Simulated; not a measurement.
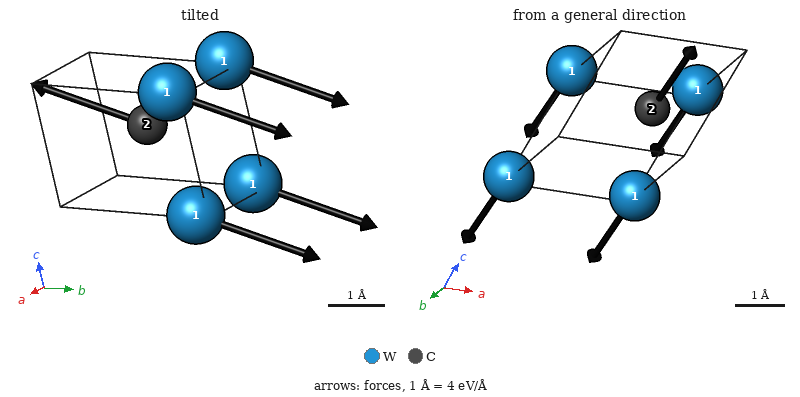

Structure drawing (spheres-only), viewed slightly off an axis and from a general direction. The parallelepiped is the cell (the run's own, in a reduced setting). The arrows are the computed forces on the atoms.

System: WC. Results below were computed with DFT PBEsol, scalar-relativistic, plane waves, PAW; the settings were a basis cut at 420 eV, k-points about 0.18 Å⁻¹ apart, Gaussian smearing of 0.1 eV, no spin polarisation.

> Are the forces small enough to call this converged?

No. The atoms still feel forces of up to about 8 eV/Å, far above a usual threshold of 0.01 to 0.03 eV/Å.

> Identify the atom with the maximum force.

W1 and C2, about 8 eV/Å.

It goes back to a measured structure from the Crystallography Open Database. The cell was then strained or its atoms displaced on purpose. The program was used for an electronic-structure calculation on it.

Time and hardware: the PBEsol single point behind this (2 atoms in its input) took 33 s (wall time) on one thread (processor not recorded). Command: `dft run input.yaml --threads 1 --pin off --max-ram 1331MiB --backend cpu --events-out ev --progress --plain --runs-dir out`. The program was a development build.
